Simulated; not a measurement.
# Ni$_{3}$P: what the fields show

```
CELL_PARAMETERS angstrom
8.83610 0.00000 0.00000
0.00000 -8.83610 0.00000
0.00000 0.00000 -4.32044
ATOMIC_POSITIONS crystal
Ni 0.07679 0.88785 0.75863
Ni 0.57679 0.38785 0.25863
Ni 0.61215 0.57679 0.74137
Ni 0.11215 0.07679 0.24137
Ni 0.42321 0.61215 0.25863
Ni 0.92321 0.11215 0.75863
Ni 0.38785 0.42321 0.74137
Ni 0.88785 0.92321 0.24137
Ni 0.36552 0.96739 0.02412
Ni 0.86552 0.46739 0.52412
Ni 0.03261 0.36552 0.97588
Ni 0.53261 0.86552 0.47588
Ni 0.13448 0.53261 0.52412
Ni 0.63448 0.03261 0.02412
Ni 0.96739 0.63448 0.97588
Ni 0.46739 0.13448 0.47588
Ni 0.16842 0.77959 0.24513
Ni 0.66842 0.27959 0.74513
Ni 0.22041 0.16842 0.75487
Ni 0.72041 0.66842 0.25487
Ni 0.33158 0.72041 0.74513
Ni 0.83158 0.22041 0.24513
Ni 0.77959 0.83158 0.75487
Ni 0.27959 0.33158 0.25487
P 0.28549 0.95169 0.52012
P 0.78549 0.45169 0.02012
P 0.54831 0.78549 0.97988
P 0.04831 0.28549 0.47988
P 0.21451 0.54831 0.02012
P 0.71451 0.04831 0.52012
P 0.45169 0.21451 0.97988
P 0.95169 0.71451 0.47988
```

Space group I-4; computed without spin polarisation.

These are results of an electronic-structure code, DFT PBEsol, scalar-relativistic, plane waves, PAW, not measurements.

The density is the valence pseudo-density of a PAW calculation; it isn't the true density close to the nuclei.

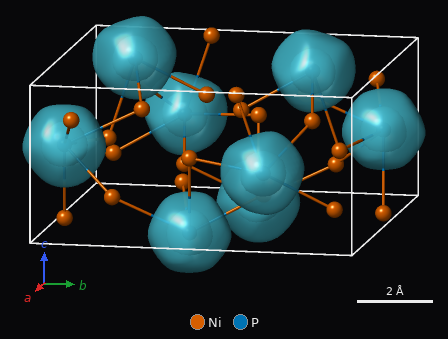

Figure 1. Isosurface of the ELF at 0.55 (cyan), seen slightly off an axis. Only the valence region is drawn (cores and ρ < 0.01 e/Å³ removed). Sticks mark near contacts.

Q: Identify the bonds, lone pairs and shells in this picture.

A: The surface consists of eight regions wrapped around P (the valence shell of each), counted in one cell of 32 atoms. Any copies at cell faces, edges or corners count once. Profiles from the grid: Ni–P (2.19 Å): the ELF peaks at about 0.75 in the valence shell of P, 0.8 Å from its nucleus, and is about 0.45 at the midpoint. Ni–P (2.24 Å): the ELF peaks at about 0.75 in the valence shell of P, 0.8 Å from its nucleus, and is about 0.45 at the midpoint.

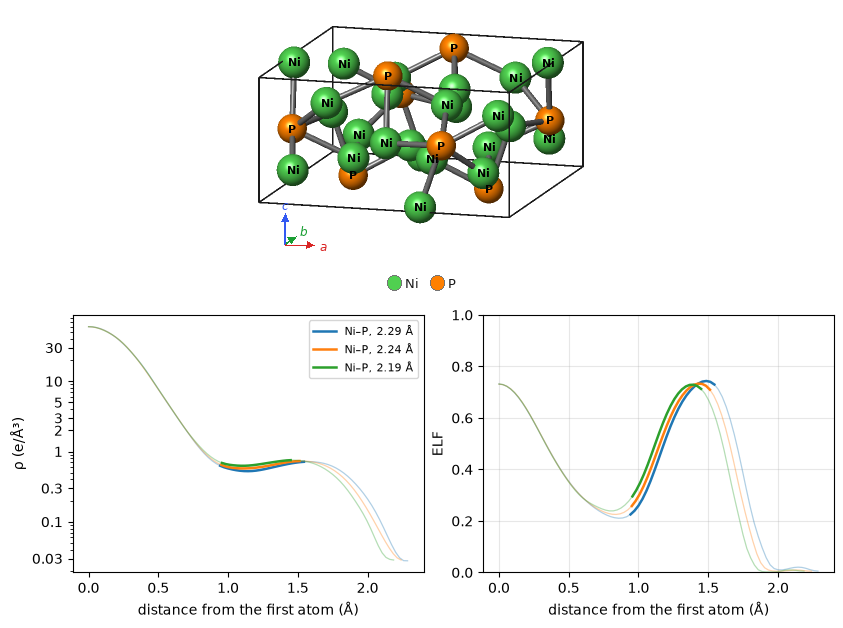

Figure 2. Valence pseudo-density and electron localisation function along straight lines between neighbouring atoms. Thin, pale parts lie inside the atomic spheres. The structure is drawn too.

Q: What can be read from the curves?

A: Ni–P (2.29 Å): ρ is about 0.53 e/Å³ halfway; the ELF peaks at about 0.75 in the valence shell of P, 0.8 Å from its nucleus, and is about 0.45 at the midpoint.
Ni–P (2.24 Å): ρ is about 0.57 e/Å³ halfway; the ELF peaks at about 0.75 in the valence shell of P, 0.8 Å from its nucleus, and is about 0.45 at the midpoint.
Ni–P (2.19 Å): ρ at the midpoint is about 0.63 e/Å³; the ELF peaks at about 0.75 in the valence shell of P, 0.8 Å from its nucleus, and is about 0.45 at the midpoint.

Q: Metal or insulator at this level of theory?

A: It has no gap at the Fermi level in this calculation.

The PBEsol single point behind this (16 atoms in its input) took 21 min of wall time on 8 threads of AMD EPYC (Zen 3), with a peak memory of 7 GiB. The command was `dft run input.yaml --threads 8 --pin off --max-ram 22528MiB --backend cpu --events-out ev --progress --plain --runs-dir out`. The host was shared, and the program was a development build.
